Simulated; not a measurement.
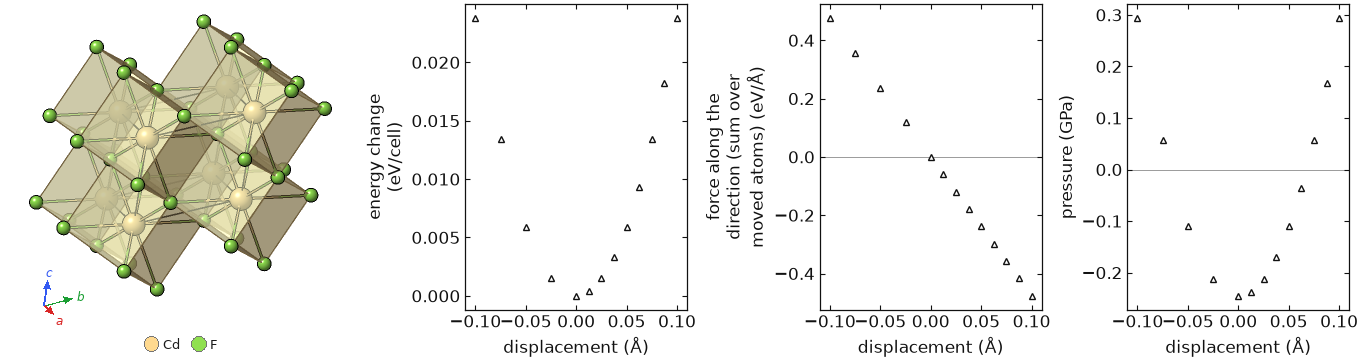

The figure shows the energy change, force along the direction (sum over moved atoms) and pressure against displacement for CdF₂, space group Fm-3m (No. 225). The cell is drawn beside the plot.

Starting cell:
```
CELL_PARAMETERS angstrom
0.00000 2.69400 2.69400
2.69400 0.00000 2.69400
2.69400 2.69400 0.00000
ATOMIC_POSITIONS crystal
Cd 0.00000 0.00000 0.00000
F 0.25000 0.25000 0.25000
F 0.75000 0.75000 0.75000
```

Calculation: all atoms of one element of a crystal moved along a line, all else fixed, by plane-wave density functional theory with PAW datasets, free energies less that of the undisturbed cell, pressure positive in compression; scalar-relativistic. Level: PBEsol, no spin polarisation.

| setting | value |
| --- | --- |
| wave cutoff | 420 eV |
| k mesh | 8×8×8 |
| occupations | Gaussian |
| smearing width | 0.05 eV |
| k shift | (0, 0, 0) (mesh steps) |
| start | as given |
| moved element | Cd |
| direction | (0, 1, 0) (Cartesian unit vector) |

The points at displacement −0.075, −0.025, 0.05 and 0.1 follow from computed ones by symmetry.

Question: Where is the energy change lowest, and are there other minima?

Answer: The lowest computed point is at displacement 0.0000 Å (0.0000 eV/cell), in a single well.

Question: What does the force along the direction (sum over moved atoms) do across the range?

Answer: It falls from 0.4766 eV/Å at displacement −0.1000 Å to −0.4766 eV/Å at 0.1000 Å, and changes sign near 0.000 Å.

Question: How does the pressure vary with displacement?

Answer: It goes from 0.294 GPa at displacement −0.1000 Å to 0.294 GPa at 0.1000 Å, not monotonically, with a low of −0.245 GPa at 0.0000 Å, and changes sign near −0.066 Å and 0.067 Å.

Question: What does the calculation give for the harmonic force constant k (E = k x²/2 near the start)?

Answer: 4.75 eV/Å².

Caveats: reference crystal is not relaxed.

Cost: 9 of the runs behind this (PBEsol single point; inputs of 3 atoms) took 1.4 to 3.4 s of wall time each (median 3.3 s), on one thread (processor not recorded). The program was a development build.
